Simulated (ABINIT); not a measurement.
Run report: Co, geometry relaxation (part 3 of 3)

The same run, continued: Co (P6₃/mmc, 2 atoms in the cell); Kohn-Sham DFT of a periodic cell, LDA, JTH PAW LDA v2.0, spin-polarised (ABINIT 10.8.3); cutoff 707.5 eV, 7×7×4 k-mesh, fermi-dirac of 0.05 eV, collinear spins. The structure derives from a Materials Project entry.

Geometry of the input (Å; fractional positions):
```
2.4720  0.0000  0.0000
-1.2360  2.1408  0.0000
0.0000  0.0000  4.0211
Co 0.6667  0.3333  0.7500
Co 0.3333  0.6667  0.2500
```

**The program's output, continued**
```
--- !ResultsGS
iteration_state: {dtset: 1, itime: 5, icycle: 1, }
comment   : Summary of ground state results
lattice_vectors:
- [  4.5911352,   0.0000000,   0.0000000, ]
- [ -2.2955676,   3.9760397,   0.0000000, ]
- [  0.0000000,   0.0000000,   7.4046057, ]
lattice_lengths: [   4.59114,    4.59114,    7.40461, ]
lattice_angles: [ 90.000,  90.000, 120.000, ] # degrees, (23, 13, 12)
lattice_volume:   1.3516764E+02
convergence: {deltae: -9.663E-13, res2:  8.256E-11, residm:  1.111E-07, diffor: null, }
etotal    :  -2.93076672E+02
entropy   :   0.00000000E+00
fermie    :   5.67844941E-01
cartesian_stress_tensor: # hartree/bohr^3
- [  1.29029221E-06,   6.71601555E-13,   0.00000000E+00, ]
- [  6.71601555E-13,   1.29029217E-06,   0.00000000E+00, ]
- [  0.00000000E+00,   0.00000000E+00,   7.80331295E-06, ]
pressure_GPa:  -1.0183E-01
xred      :
- [  6.6667E-01,   3.3333E-01,   7.5000E-01, Co]
- [  3.3333E-01,   6.6667E-01,   2.5000E-01, Co]
cartesian_forces: # hartree/bohr
- [ -0.00000000E+00,  -0.00000000E+00,  -0.00000000E+00, ]
- [ -0.00000000E+00,  -0.00000000E+00,  -0.00000000E+00, ]
force_length_stats: {min:   0.00000000E+00, max:   0.00000000E+00, mean:   0.00000000E+00, }
...

 Integrated electronic and magnetization densities in atomic spheres:
 ------------------------------------------------------------------------------------------------------------
 Radius=ratsph(iatom), smearing ratsm=  0.0000. Diff(up-dn)=approximate z local magnetic moment.
    Atom    Radius    up_density   dn_density  Total(up+dn)  Diff(up-dn)
    1 Co   2.10903     8.595681     7.075580     15.671262     1.520101
    2 Co   2.10903     8.595681     7.075580     15.671262     1.520101
 ------------------------------------------------------------------------------------------------------------
  Sum:                17.191363    14.151160     31.342523     3.040203
 Total magnetization (from the atomic spheres):                3.040203
 Total magnetization (exact up - dn):                          2.945972

---OUTPUT-----------------------------------------------------------------------

 Cartesian coordinates (xcart) [bohr]
  2.29556759679848E+00  1.32534656996460E+00  5.55345428376291E+00
 -3.27611953261645E-11  2.65069313992921E+00  1.85115142792097E+00
 Reduced coordinates (xred)
  6.66666666666666E-01  3.33333333333333E-01  7.50000000000000E-01
  3.33333333333333E-01  6.66666666666666E-01  2.50000000000000E-01
 Cartesian forces (fcart) [Ha/bohr]; max,rms= 0.00000E+00 0.00000E+00 (free atoms)
 -0.00000000000000E+00 -0.00000000000000E+00 -0.00000000000000E+00
 -0.00000000000000E+00 -0.00000000000000E+00 -0.00000000000000E+00
 Gradient of E wrt nuclear positions in reduced coordinates (gred)
  0.00000000000000E+00  0.00000000000000E+00  0.00000000000000E+00
  0.00000000000000E+00  0.00000000000000E+00  0.00000000000000E+00
 Scale of Primitive Cell (acell) [bohr]
  4.59113519362972E+00  4.59113519365575E+00  7.40460571168388E+00
 Real space primitive translations (rprimd) [bohr]
  4.59113519362972E+00  0.00000000000000E+00  0.00000000000000E+00
 -2.29556759686400E+00  3.97603970989381E+00  0.00000000000000E+00
  0.00000000000000E+00  0.00000000000000E+00  7.40460571168388E+00
 Unitary Cell Volume (ucvol) [Bohr^3]=  1.35167640369902E+02
 Angles (23,13,12)= [degrees]
  9.00000000000000E+01  9.00000000000000E+01  1.20000000000521E+02
 Lengths [Bohr]
  4.59113519362972E+00  4.59113519365575E+00  7.40460571168388E+00
 Stress tensor in cartesian coordinates (strten) [Ha/bohr^3]
  1.29029221163784E-06  6.71601555126539E-13  0.00000000000000E+00
  6.71601555126539E-13  1.29029216551502E-06  0.00000000000000E+00
  0.00000000000000E+00  0.00000000000000E+00  7.80331295358733E-06
 Total energy (etotal) [Ha]= -2.93076671508487E+02

 Difference of energy with previous step (new-old):
           Absolute (Ha)=-4.22936E-06
           Relative     =-1.44309E-08

--- Iteration: ( 6/60) Internal Cycle: (1/1)
--------------------------------------------------------------------------------

---SELF-CONSISTENT-FIELD CONVERGENCE--------------------------------------------

--- !BeginCycle
iteration_state: {dtset: 1, itime: 6, icycle: 1, }
solver: {iscf: 17, nstep: 100, nline: 4, wfoptalg: 10, }
tolerances: {tolvrs: 1.00E-09, }
...

     iter   Etot(hartree)      deltaE(h)  residm     nres2   difmagsph maxmagsph
 ETOT  1  -293.07668312999    -2.931E+02 3.174E-01 1.557E-02 1.520E+00 1.520E+00
 ETOT  2  -293.07669391097    -1.078E-05 1.597E-02 2.793E-02 9.213E-04 1.519E+00
 ETOT  3  -293.07667134986     2.256E-05 1.332E-03 4.027E-04 1.421E-05 1.519E+00
 ETOT  4  -293.07667176451    -4.147E-07 2.560E-04 2.194E-05 7.733E-05 1.519E+00
 ETOT  5  -293.07667178132    -1.681E-08 2.748E-05 7.264E-07 5.646E-05 1.519E+00
 ETOT  6  -293.07667178271    -1.382E-09 2.613E-06 4.100E-07 9.458E-06 1.519E+00
 ETOT  7  -293.07667178276    -5.491E-11 2.025E-07 5.164E-08 6.921E-06 1.519E+00
 ETOT  8  -293.07667178274     1.666E-11 4.739E-08 1.254E-09 3.001E-06 1.519E+00
 ETOT  9  -293.07667178275    -5.002E-12 5.210E-08 8.956E-11 2.261E-06 1.519E+00

 At SCF step    9       nres2   =  8.96E-11 < tolvrs=  1.00E-09 =>converged.

 Cartesian components of stress tensor (hartree/bohr^3)
  sigma(1 1)=  8.15966005E-07  sigma(3 2)=  0.00000000E+00
  sigma(2 2)=  8.15965959E-07  sigma(3 1)=  0.00000000E+00
  sigma(3 3)=  1.26770165E-06  sigma(2 1)=  6.71985102E-13

--- !ResultsGS
iteration_state: {dtset: 1, itime: 6, icycle: 1, }
comment   : Summary of ground state results
lattice_vectors:
- [  4.5915617,   0.0000000,   0.0000000, ]
- [ -2.2957809,   3.9764091,   0.0000000, ]
- [  0.0000000,   0.0000000,   7.4009800, ]
lattice_lengths: [   4.59156,    4.59156,    7.40098, ]
lattice_angles: [ 90.000,  90.000, 120.000, ] # degrees, (23, 13, 12)
lattice_volume:   1.3512656E+02
convergence: {deltae: -5.002E-12, res2:  8.956E-11, residm:  5.210E-08, diffor: null, }
etotal    :  -2.93076672E+02
entropy   :   0.00000000E+00
fermie    :   5.68057911E-01
cartesian_stress_tensor: # hartree/bohr^3
- [  8.15966005E-07,   6.71985102E-13,   0.00000000E+00, ]
- [  6.71985102E-13,   8.15965959E-07,   0.00000000E+00, ]
- [  0.00000000E+00,   0.00000000E+00,   1.26770165E-06, ]
pressure_GPa:  -2.8437E-02
xred      :
- [  6.6667E-01,   3.3333E-01,   7.5000E-01, Co]
- [  3.3333E-01,   6.6667E-01,   2.5000E-01, Co]
cartesian_forces: # hartree/bohr
- [ -5.86433414E-29,   3.38577489E-29,  -0.00000000E+00, ]
- [  5.86433414E-29,  -3.38577489E-29,  -0.00000000E+00, ]
force_length_stats: {min:   6.77154979E-29, max:   6.77154979E-29, mean:   6.77154979E-29, }
...

 Integrated electronic and magnetization densities in atomic spheres:
 ------------------------------------------------------------------------------------------------------------
 Radius=ratsph(iatom), smearing ratsm=  0.0000. Diff(up-dn)=approximate z local magnetic moment.
    Atom    Radius    up_density   dn_density  Total(up+dn)  Diff(up-dn)
    1 Co   2.10903     8.595126     7.075957     15.671082     1.519169
    2 Co   2.10903     8.595126     7.075957     15.671082     1.519169
 ------------------------------------------------------------------------------------------------------------
  Sum:                17.190251    14.151913     31.342165     3.038338
 Total magnetization (from the atomic spheres):                3.038338
 Total magnetization (exact up - dn):                          2.944195

---OUTPUT-----------------------------------------------------------------------

 Cartesian coordinates (xcart) [bohr]
  2.29578086665550E+00  1.32546970137396E+00  5.55073500150674E+00
 -3.27638599640270E-11  2.65093940274793E+00  1.85024500050225E+00
 Reduced coordinates (xred)
  6.66666666666666E-01  3.33333333333333E-01  7.50000000000000E-01
  3.33333333333333E-01  6.66666666666666E-01  2.50000000000000E-01
 Cartesian forces (fcart) [Ha/bohr]; max,rms= 5.86433E-29 3.90956E-29 (free atoms)
 -5.86433414060513E-29  3.38577489462237E-29 -0.00000000000000E+00
  5.86433414060513E-29 -3.38577489462237E-29 -0.00000000000000E+00
 Gradient of E wrt nuclear positions in reduced coordinates (gred)
  2.69264522315439E-28 -2.69264522315439E-28 -0.00000000000000E+00
 -2.69264522315439E-28  2.69264522315439E-28 -0.00000000000000E+00
 Scale of Primitive Cell (acell) [bohr]
  4.59156173334376E+00  4.59156173336979E+00  7.40098000200899E+00
 Real space primitive translations (rprimd) [bohr]
  4.59156173334376E+00  0.00000000000000E+00  0.00000000000000E+00
 -2.29578086672102E+00  3.97640910412189E+00  0.00000000000000E+00
  0.00000000000000E+00  0.00000000000000E+00  7.40098000200899E+00
 Unitary Cell Volume (ucvol) [Bohr^3]=  1.35126559107684E+02
 Angles (23,13,12)= [degrees]
  9.00000000000000E+01  9.00000000000000E+01  1.20000000000521E+02
 Lengths [Bohr]
  4.59156173334376E+00  4.59156173336979E+00  7.40098000200899E+00
 Stress tensor in cartesian coordinates (strten) [Ha/bohr^3]
  8.15966004888424E-07  6.71985102449845E-13  0.00000000000000E+00
  6.71985102449845E-13  8.15965958744780E-07  0.00000000000000E+00
  0.00000000000000E+00  0.00000000000000E+00  1.26770165418538E-06
 Total energy (etotal) [Ha]= -2.93076671782748E+02

 Difference of energy with previous step (new-old):
           Absolute (Ha)=-2.74262E-07
           Relative     =-9.35802E-10

 At Broyd/MD step   6, gradients are converged :
  max grad (force/stress) = 1.2677E-04 < tolmxf= 2.0000E-04 ha/bohr (free atoms)

================================================================================

 ----iterations are completed or convergence reached----

 Mean square residual over all n,k,spin=   15.215E-11; max=  52.100E-09
 reduced coordinates (array xred) for    2 atoms
       0.666666666667      0.333333333333      0.750000000000
       0.333333333333      0.666666666667      0.250000000000
 rms dE/dt=  2.1985E-28; max dE/dt=  2.6926E-28; dE/dt below (all hartree)
    1       0.000000000000     -0.000000000000      0.000000000000
    2      -0.000000000000      0.000000000000      0.000000000000

 cartesian coordinates (angstrom) at end:
    1      1.21487491503704     0.70140835923366     2.93732246456628
    2     -0.00000000001734     1.40281671846733     0.97910748818876

 cartesian forces (hartree/bohr) at end:
    1     -0.00000000000000     0.00000000000000    -0.00000000000000
    2      0.00000000000000    -0.00000000000000    -0.00000000000000
 frms,max,avg= 3.9095561E-29 5.8643341E-29   0.000E+00  0.000E+00  0.000E+00 h/b

 cartesian forces (eV/Angstrom) at end:
    1     -0.00000000000000     0.00000000000000    -0.00000000000000
    2      0.00000000000000    -0.00000000000000    -0.00000000000000
 frms,max,avg= 2.0103746E-27 3.0155619E-27   0.000E+00  0.000E+00  0.000E+00 e/A
 length scales=  4.591561733344  4.591561733370  7.400980002009 bohr
              =  2.429749830091  2.429749830105  3.916429952755 angstroms
 Fermi (or HOMO) energy (eV) =  15.45764   Average Vxc (eV)= -13.42910
 Eigenvalues (   eV  ) for nkpt=  24  k points, SPIN UP:
 kpt#   1, nband= 22, wtk=  0.00510, kpt=  0.0000  0.0000  0.0000 (reduced coord)
 -79.76492  -79.67942  -43.61457  -43.25171  -43.25171  -43.18649  -43.18649  -43.16071
   5.91807    9.90087   12.80902   12.80902   12.81285   13.17896   13.17896   13.59298
  13.59298   14.88322   14.88322   15.27572   22.57392   37.86060
 prteigrs : prtvol=0 or 1, do not print more k-points.

 Eigenvalues (   eV  ) for nkpt=  24  k points, SPIN DOWN:
 kpt#   1, nband= 22, wtk=  0.00510, kpt=  0.0000  0.0000  0.0000 (reduced coord)
 -77.97177  -77.88105  -41.89521  -41.51119  -41.51119  -41.44205  -41.44205  -41.40906
   6.08890   10.77340   14.21559   14.21559   14.23093   14.63366   14.63366   15.10704
  15.10704   15.44002   16.50298   16.50298   23.54701   37.85370
 prteigrs : prtvol=0 or 1, do not print more k-points.

--- !EnergyTerms
iteration_state     : {dtset: 1, itime: 6, icycle: 1, }
comment             : Components of total free energy in Hartree
kinetic             :  2.38310608474230E+01
hartree             :  6.55943007724262E+01
xc                  : -6.36831030765148E+00
Ewald energy        : -2.04929237702493E+02
psp_core            :  7.34692474725571E+00
local_psp           : -2.28663418623362E+02
PAW spherical_terms :  5.01126132429992E+01
internal            : -2.93076067023403E+02
'-kT*entropy'       : -6.03041274998812E-04
total_energy        : -2.93076670064678E+02
total_energy_eV     : -7.97502246881588E+03
...

--- !EnergyTermsDC
iteration_state     : {dtset: 1, itime: 6, icycle: 1, }
comment             : '"Double-counting" decomposition of free energy'
band_energy         : -2.18159330249626E+01
Ewald energy        : -2.04929237702493E+02
psp_core            :  7.34692474725571E+00
xc_dc               : -6.36284392312885E+01
PAW spherical_terms : -1.00493835299848E+01
internal            : -2.93076068741473E+02
'-kT*entropy'       : -6.03041274998812E-04
total_energy_dc     : -2.93076671782748E+02
total_energy_dc_eV  : -7.97502251556697E+03
...

--- !EnergyTermsWithPAWCore
iteration_state     : {dtset: 1, itime: 6, icycle: 1, }
comment             : 'Components of total free energy, including PAW core contributions'
Total energy        : -2.78224612772785E+03
Total energy DC     : -2.78224612944592E+03
Total energy (eV)   : -7.57087740129875E+04
Total energy DC (eV): -7.57087740597386E+04
...

 Cartesian components of stress tensor (hartree/bohr^3)
  sigma(1 1)=  8.15966005E-07  sigma(3 2)=  0.00000000E+00
  sigma(2 2)=  8.15965959E-07  sigma(3 1)=  0.00000000E+00
  sigma(3 3)=  1.26770165E-06  sigma(2 1)=  6.71985102E-13

-Cartesian components of stress tensor (GPa)         [Pressure= -2.8437E-02 GPa]
- sigma(1 1)=  2.40065487E-02  sigma(3 2)=  0.00000000E+00
- sigma(2 2)=  2.40065473E-02  sigma(3 1)=  0.00000000E+00
- sigma(3 3)=  3.72970703E-02  sigma(2 1)=  1.97704843E-08

== END DATASET(S) ==============================================================
================================================================================

 -outvars: echo values of variables after computation  --------
            acell      4.5915617333E+00  4.5915617334E+00  7.4009800020E+00 Bohr
           etotal     -2.9307667178E+02
            fcart     -5.8643341406E-29  3.3857748946E-29 -0.0000000000E+00
                       5.8643341406E-29 -3.3857748946E-29 -0.0000000000E+00
            rprim      1.0000000000E+00  0.0000000000E+00  0.0000000000E+00
                      -5.0000000001E-01  8.6602540378E-01  0.0000000000E+00
                       0.0000000000E+00  0.0000000000E+00  1.0000000000E+00
           strten      8.1596600489E-07  8.1596595874E-07  1.2677016542E-06
                       0.0000000000E+00  0.0000000000E+00  6.7198510245E-13
           xangst      1.2148749150E+00  7.0140835923E-01  2.9373224646E+00
                      -1.7337888022E-11  1.4028167185E+00  9.7910748819E-01
             xred      6.6666666667E-01  3.3333333333E-01  7.5000000000E-01
                       3.3333333333E-01  6.6666666667E-01  2.5000000000E-01
 Calculation completed.
```

**Trajectory as extended XYZ (Å, eV, eV/Å), 6 frames, from step=0 to step=5**
```
2
Lattice="2.4720 0.0000 0.0000 -1.2360 2.1408 0.0000 0.0000 0.0000 4.0211" Properties=species:S:1:pos:R:3:forces:R:3 step=0 energy=-7974.96174
Co    1.2360    0.7136    3.0159    0.0000   0.0000   0.0000
Co    0.0000    1.4272    1.0053    0.0000   0.0000   0.0000
2
Lattice="2.4374 0.0000 0.0000 -1.2187 2.1108 0.0000 0.0000 0.0000 3.9571" Properties=species:S:1:pos:R:3:forces:R:3 step=1 energy=-7975.01730
Co    1.2187    0.7036    2.9678    0.0000   0.0000   0.0000
Co    0.0000    1.4072    0.9893    0.0000   0.0000   0.0000
2
Lattice="2.4248 0.0000 0.0000 -1.2124 2.1000 0.0000 0.0000 0.0000 3.9257" Properties=species:S:1:pos:R:3:forces:R:3 step=2 energy=-7975.02220
Co    1.2124    0.7000    2.9443    0.0000   0.0000   0.0000
Co    0.0000    1.4000    0.9814    0.0000   0.0000   0.0000
2
Lattice="2.4271 0.0000 0.0000 -1.2136 2.1019 0.0000 0.0000 0.0000 3.9241" Properties=species:S:1:pos:R:3:forces:R:3 step=3 energy=-7975.02239
Co    1.2136    0.7006    2.9431    0.0000   0.0000   0.0000
Co    0.0000    1.4013    0.9810    0.0000   0.0000   0.0000
2
Lattice="2.4295 0.0000 0.0000 -1.2148 2.1040 0.0000 0.0000 0.0000 3.9183" Properties=species:S:1:pos:R:3:forces:R:3 step=4 energy=-7975.02251
Co    1.2148    0.7013    2.9388    0.0000   0.0000   0.0000
Co    0.0000    1.4027    0.9796    0.0000   0.0000   0.0000
2
Lattice="2.4297 0.0000 0.0000 -1.2149 2.1042 0.0000 0.0000 0.0000 3.9164" Properties=species:S:1:pos:R:3:forces:R:3 step=5 energy=-7975.02252
Co    1.2149    0.7014    2.9373    0.0000   0.0000   0.0000
Co    0.0000    1.4028    0.9791    0.0000   0.0000   0.0000
```

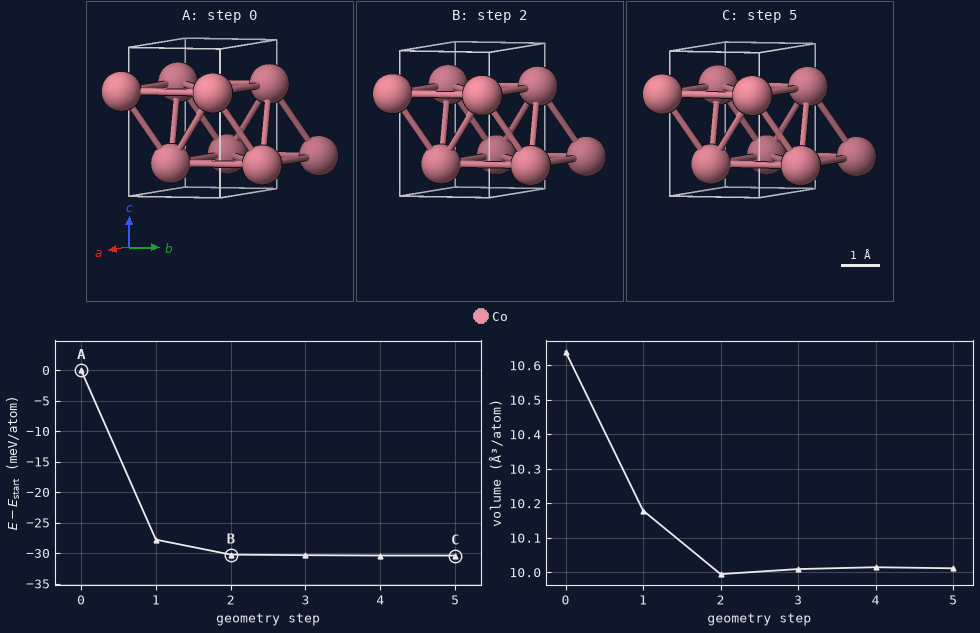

Figure 1. Frames of the relaxation (ball-and-stick view of the cell of the calculation, repeated 2 × 2 × 1, seen at an oblique angle) above the curves, on which the letters mark them (steps are counted from 0).

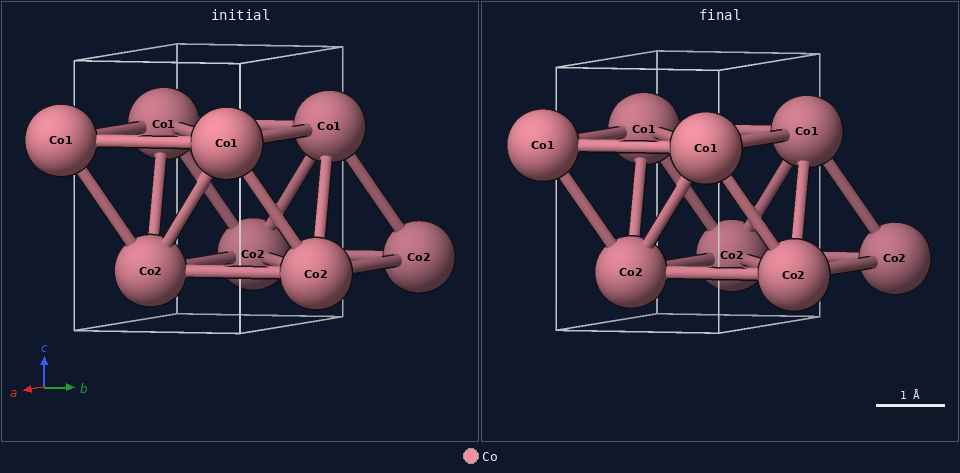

Figure 2. Before (left) and after (right) the relaxation, at one scale (ball-and-stick view of the cell of the calculation, repeated 2 × 2 × 1, seen at an oblique angle). No atom moves by more than 0.005 Å relative to the cell. The volume changes by −5.9 %, with a = b 2.472 → 2.430 Å (−1.7 %), c 4.021 → 3.916 Å (−2.6 %). Among the contacts that change: Co1–Co2 2.466 → 2.409 Å, Co1–Co1 2.472 → 2.430 Å. The space group stays P6_3/mmc (No. 194). After 5 geometry steps the energy has fallen by 30.4 meV per atom. All forces vanish by symmetry, so only the cell relaxes. (Atoms are counted from 1 in the order of the input.)

The command was `abinit run.abi > log 2>&1`.
